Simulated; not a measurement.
The structure in question:

Space group Imm2 (No. 44). a = 3.771 Å, b = 6.115 Å, c = 3.771 Å, α = 90.00°, β = 90.00°, γ = 90.00°
```tsv
atom	site	symmetry	x	y	z
Tl	2b	mm2	0.0000	0.5000	0.1193
F	2a	mm2	0.5000	0.5000	0.5000
```

**Give a crystallographic description of this input.**

The solid is TlF. Space group: Imm2 (No. 44). Lattice: body-centred orthorhombic. Counting shared atoms by their share gives 2 Tl, 2 F, or 4 atoms. The coordination shell of Tl holds two F in a bent arrangement at 2.37 Å. F is linked to two Tl in a bent arrangement at 2.37 Å. The bonds build TlF chains along [100].

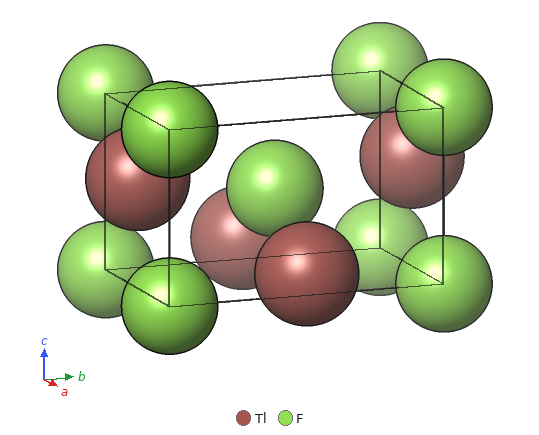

The structure above is drawn in space-filling style and viewed slightly off an axis. The conventional unit cell is outlined; an atom on or near a face, edge or corner is repeated at each equivalent position.

It goes back to a structure as deposited in the Crystallography Open Database. The cell was then strained or its atoms displaced on purpose. It went into a calculation with the program.

Time and hardware: the LDA single point behind this (2 atoms in its input) took 11 s on one thread of Arm Neoverse V2, with a peak memory of 0.38 GiB. Command: `dft run input.yaml --threads 1 --pin off --max-ram 2560MiB --backend cpu --events-out ev --progress --plain --runs-dir out`. The host was shared, and the program was a development build.
